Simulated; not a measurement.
Geometry relaxation of Eu₄Ni₄Si₁₂F (part 4 of 4)

Eu₄Ni₄Si₁₂F (defect cell, 21 atoms in the cell); DFT r2SCAN, scalar-relativistic, plane waves, PAW, spin-polarised; cutoff 500 eV, 4×4×2 k-mesh, Gaussian smearing of 0.05 eV, collinear spins. The structure derives from a Materials Project entry. It belongs to a series of runs on one base structure; here: F_i, charge +0, atoms relaxed at the host's cell.

Geometry of the input (Å; fractional positions):
```
4.1239  -4.1239  0.0000
-4.1239  -4.1239  0.0000
0.0000  0.0000  -9.5523
Eu 0.0000  0.0000  0.0147
Eu 0.5173  -0.0003  0.5145
Eu 0.5000  0.5000  0.0147
Eu 0.0104  0.5054  0.5182
Ni 0.0000  0.5000  0.8637
Ni 0.5000  0.5000  0.3637
Ni 0.5000  1.0000  0.8637
Ni 0.0000  1.0000  0.3637
Si 0.7500  0.2500  0.2592
Si 0.2500  0.2500  0.7592
Si 0.2500  0.7500  0.2592
Si 0.7500  0.7500  0.7592
Si 0.2500  0.2500  0.2592
Si 0.7500  0.2500  0.7592
Si 0.7500  0.7500  0.2592
Si 0.2577  0.7481  0.7555
Si -0.0029  0.0142  0.5934
Si 0.5000  0.0000  0.1032
Si 0.4941  0.5142  0.6016
Si 0.0000  0.5000  0.1032
F  0.2427  0.7673  0.5443
```

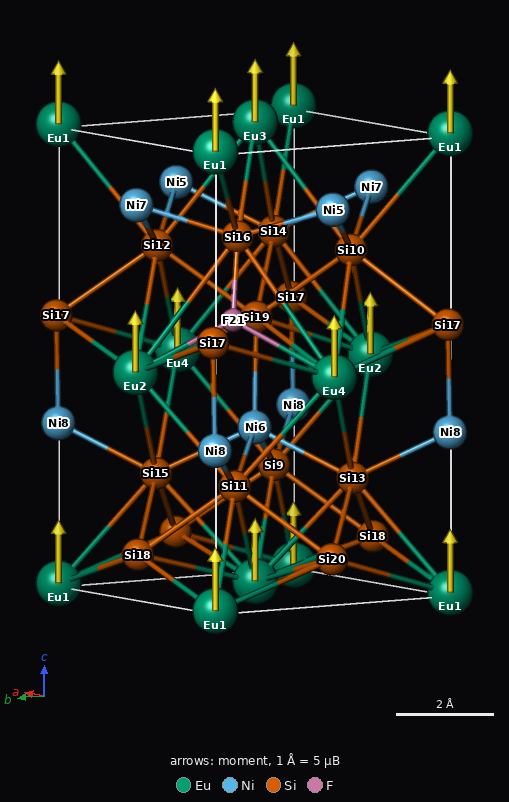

Figure 1. Magnetic moments of the sites as yellow arrows (ball-and-stick view of the cell of the calculation, seen at an oblique angle; atoms are numbered from 1 in the order of the input); small moments hardly show. The run is collinear, so the axis drawn is arbitrary. Site moments: Eu1 (6.66 μB); Eu3 (6.62 μB); Eu2, Eu4 (6.50 μB); Ni6 (−0.08 μB); Ni8 (−0.06 μB). They are counted near the atoms and needn't add up to the moment of the cell.

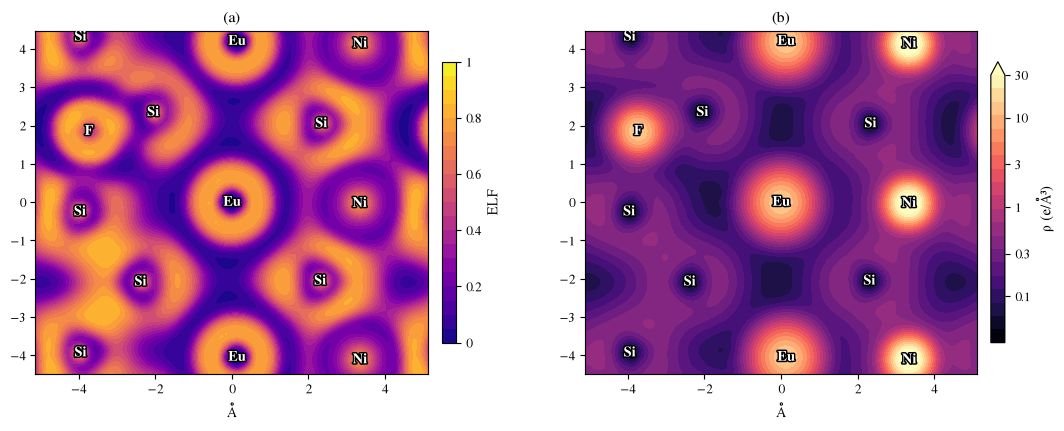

Figure 2. (a) electron localisation function; (b) valence charge density (pseudo) on the (110) plane of the calculation cell. Atoms in the plane: Eu, Ni, Si and F. Si–Si (2.42 Å): ρ at the midpoint is about 0.47 e/Å³, a local maximum along the line; the ELF peaks at about 0.85 between the atoms (a shared electron pair). Eu–Si (2.85 Å): ρ at the midpoint is about 0.22 e/Å³; the ELF peaks at about 0.65 in the valence shell of Si, 0.9 Å from its nucleus, and drops to about 0.15 between the two atoms; no shared pair; the contact is polar. Si–Ni (2.27 Å): ρ at the midpoint is about 0.53 e/Å³; the ELF is about 0.50 at the midpoint. Si–Ni (2.31 Å): ρ is about 0.49 e/Å³ halfway; the ELF is about 0.50 at the midpoint. Away from the nuclei the density in this plane falls to 0.06 e/Å³ at its lowest. The strong features right at Eu and Ni lie inside the PAW spheres (semicore, d or f shells) and say nothing about bonding. The fields are those of the smooth PAW valence density.

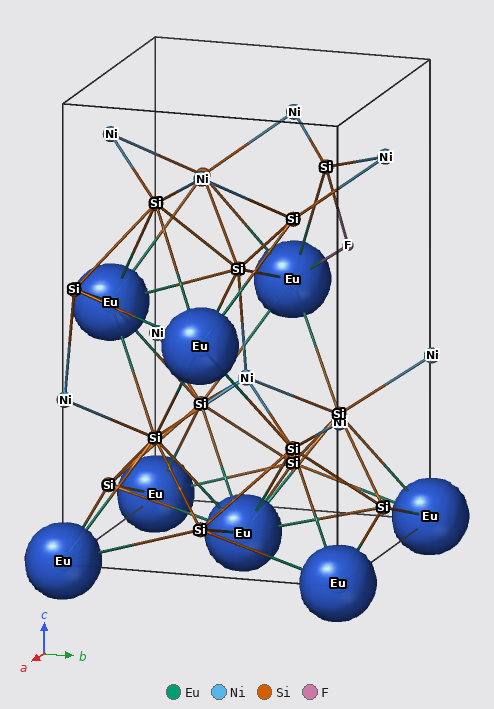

Figure 3. Isosurface of the spin density (up minus down) at +0.5 e/Å³ (blue), seen slightly off an axis. Sticks mark near contacts. The outline is the calculation cell. The cell of the calculation (21 atoms) carries 26.7 μB net.

Run time: the r2SCAN relaxation behind this (21 atoms in its input) took 16 min on 8 threads of AMD EPYC 7R43 (Zen 3), with a peak memory of 3.9 GiB. The command was `dft run input.yaml --threads 8 --pin off --max-ram 14336MiB --backend cpu --events-out ev --progress --plain --runs-dir out`. The machine was shared, so the time is rough. The program was a development build.
